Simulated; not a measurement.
Here is a crystal structure:

```
Te W
1.0
     3.56190    0.00000    0.00000
    -1.78095    3.08469    0.00000
     0.00000    0.00000   31.94851
Te W
6 3
Direct
  0.00000 0.00000 0.55624
  0.33333 0.66667 0.21270
  0.33333 0.66667 0.67490
  0.33333 0.66667 0.32510
  0.33333 0.66667 0.78730
  0.00000 0.00000 0.44376
  0.00000 0.00000 0.26887
  0.00000 0.00000 0.73113
  0.33333 0.66667 0.50000
```

Question: What would you see if this were drawn?

Answer: Its composition is Te2W. Atoms per cell: 9 (6 Te, 3 W). The neighbours of Te are three W in a trigonal pyramidal arrangement at 2.73 Å. W is linked to six Te in a trigonal prismatic arrangement at 2.73 Å. Not all metal-metal contacts are counted. The bonds build Te2W layers parallel to (001).

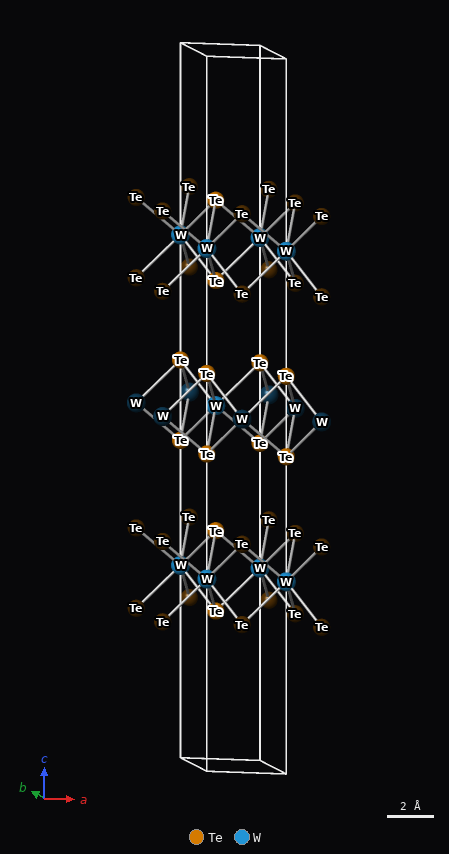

Crystal structure, ball-and-stick style, seen slightly off an axis. One simulation cell is framed, with atoms on its boundary repeated. Atoms of adjacent cells appear where they bond to atoms in the box, in fainter colours.

The structure comes from a structure listed in the Materials Project. Earlier steps of the study, as a rule a relaxation of our own, may have changed the cell and positions, so they can lie some per cent off the listed ones. It was run through an electronic-structure code as a DFT input.

Run time: a run of the PBE+D3(BJ) single point behind this (9 atoms in its input) took 5.2 s (wall time) on 4 threads of Intel Xeon Platinum 8259CL (Skylake/Cascade Lake), with a peak memory of 0.95 GiB. Launch command: `dft run input.yaml --threads 4 --pin off --max-ram 10240MiB --backend cpu --events-out ev --progress --plain --runs-dir out`. The host was shared with other jobs. The program was a development build.
